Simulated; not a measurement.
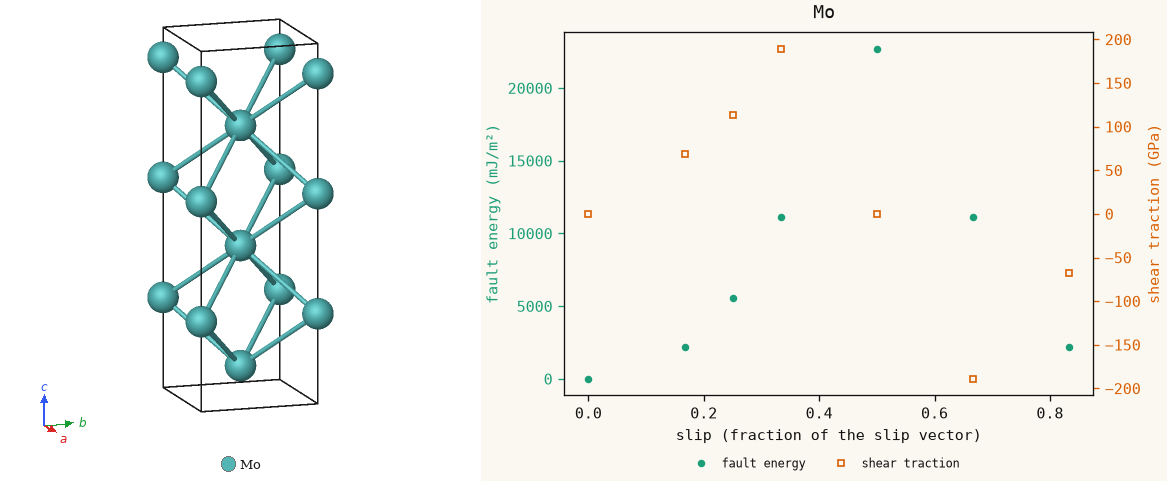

The picture above shows the fault energy and shear traction against slip for Mo, space group Im-3m (No. 229). The cell is drawn beside the plot.

Structure:
```xyz
6
Lattice="-3.1604 0.0000 0.0000 0.0000 -3.1604 0.0000 0.0000 0.0000 9.4813" Properties=species:S:1:pos:R:3 pbc="T T T"
Mo   -1.5802   -1.5802    0.7900
Mo    0.0000    0.0000    8.6910
Mo   -1.5802   -1.5802    3.9504
Mo    0.0000    0.0000    2.3702
Mo   -1.5802   -1.5802    7.1108
Mo    0.0000    0.0000    5.5306
```

Method: rigid slide of a crystal across a plane by tilting cell vector c, one fault a cell, unrelaxed, by plane-wave density functional theory with PAW datasets, free energies less that of the undisturbed cell; scalar-relativistic. Level: PBE, no spin polarisation.

wave cutoff 420 eV; k mesh 19×19×7; occupations Gaussian; smearing width 0.15 eV; k shift (0, 0, 0) (mesh steps); start relaxed; height of the cut 0 (fraction of cell vector c); slip vector (1, -1) (multiples of cell vectors a and b).

The points at slip 0.6667 and 0.8333 follow from computed ones by symmetry.

The point at slip 0.0833 is left out of the plot. What does the calculation give there?

| slip (fraction of the slip vector) | fault energy (mJ/m²) | shear traction (GPa) |
| --- | --- | --- |
| 0.0833 | 447.9 | 26 |

Caveats: atoms far too close at some points of the scan.

Timing: 6 of the runs behind this (PBE single point; inputs of 6 atoms) took 22 s to 1.7 min of wall time each (median 76 s), on 2 threads of Arm Neoverse V1. Launch command: `dft run input.yaml --threads 2 --pin off --max-ram 5120MiB --backend cpu --events-out ev --progress --plain --runs-dir out`. The hosts were shared with other jobs. The program was a development build.
